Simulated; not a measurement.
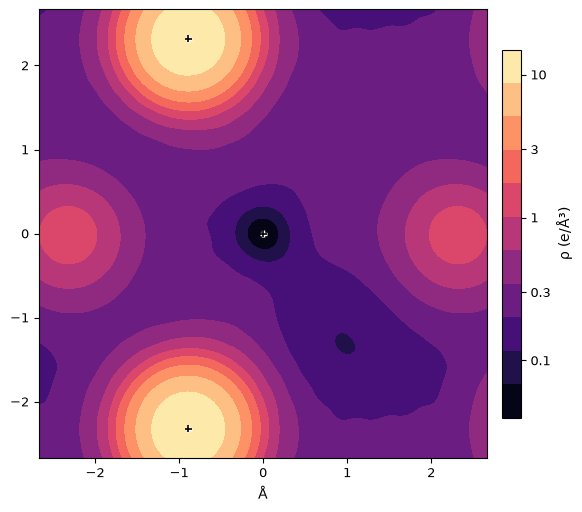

The valence electron density on a plane through atoms (crosses mark nuclei in the plane).

All numbers below come from DFT r2SCAN, scalar-relativistic, plane waves, PAW.

Candidates:
A. HfO2, a = 3.62 Å, b = 3.62 Å, c = 8.86 Å, α = 90.00°, β = 90.00°, γ = 120.00°. Space group R3m; not relaxed (largest force 0.4 eV/Å); computed pressure about −8 GPa in this cell.
B. BeAu, a = 4.64 Å, b = 4.64 Å, c = 4.64 Å, α = 90.00°, β = 90.00°, γ = 90.00°. Space group P2₁3; changed on purpose from its base cell (volume × 0.97, shape and atoms relaxed); computed pressure about 5 GPa in this cell.

Which system is this?

Candidate B: BeAu on the (100) plane of the conventional cell, which holds Be and Au. Be–Au (2.48 Å): ρ at the midpoint is about 0.42 e/Å³.

Timing: of two timed runs behind this (inputs of 3 to 8 atoms), the shorter took 6.7 s of wall time and the longer 62 s, on 2 threads of virtual AMD Turin (Zen 5). The hosts were shared, and the program was a development build.
